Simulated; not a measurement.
This input was run:

```
crystal:
  lattice:
    - [3.3626958052, 0.0, 0.0]
    - [-1.6813479026, 2.7491550953, 0.0]
    - [0.0, 0.0, 4.5243928821]
  atoms:
    - { symbol: Zn, position: [0.0, 0.0, 0.0] }
    - { symbol: H, position: [0.6736327392, 0.3472654784, 0.5643129111] }
    - { symbol: H, position: [0.3263672608, 0.6527345216, 0.4356870889] }
    - { symbol: O, position: [0.668389811, 0.336779622, 0.7776401242] }
    - { symbol: O, position: [0.331610189, 0.663220378, 0.2223598758] }
kpoints:
  mp_grid: { grid: [12, 12, 6] }
  band_path:
    path:
      - [0.0, 0.0, 0.0]
      - [0.5, 0.0, 0.0]
      - [0.3333333333, 0.3333333333, 0.0]
      - [0.0, 0.0, 0.5]
      - [0.5, 0.0, 0.5]
      - [0.3333333333, 0.3333333333, 0.5]
      - [0.494792, 0.0, 0.0]
    npoints: 1
hamiltonian:
  xc: r2scan
scf:
  occupations: { method: fixed }
  n_extra_bands: 5
output:
  forces: true
  stress: true
  eigenvalues: true
  write_density: true
  write_potential: true
  elf: true
  volumetric_format: npy
```

Run as:
```bash
dft run input.yaml --threads 4 --pin off --max-ram 4608MiB --backend cpu --events-out ev --progress --plain --runs-dir out
```

What does the calculation give for the electronic structure?

There is a gap; over the k points computed it is 2.91 eV (indirect; the smallest direct gap is 3.19 eV). Within the window shown, the tallest peak of the filled states lies 3.9 eV under the valence-band top, at about 10 states per eV and cell.

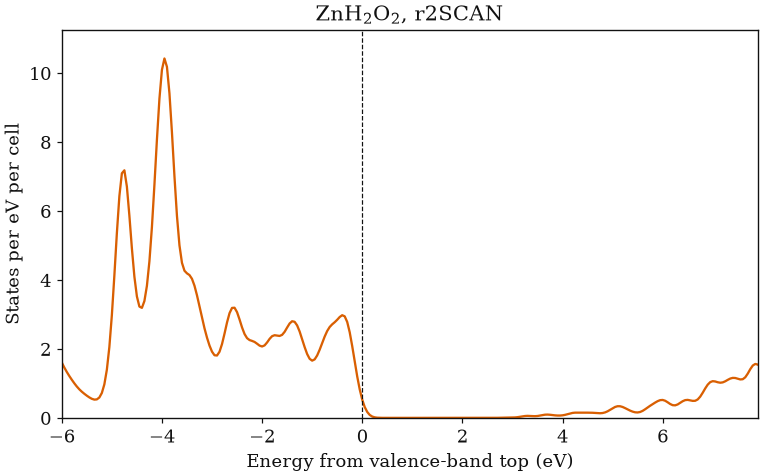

Density of states. Energies are counted from the top of the valence band. The curve is built from the levels of the k mesh with Gaussians 0.3 eV wide, which also blur the band edges.

Cost: a run of the r2SCAN single point behind this (5 atoms in its input) needed 15 s (wall time) on 4 threads of Arm Neoverse N1. The host was shared, so the time is rough. The program was a development build.
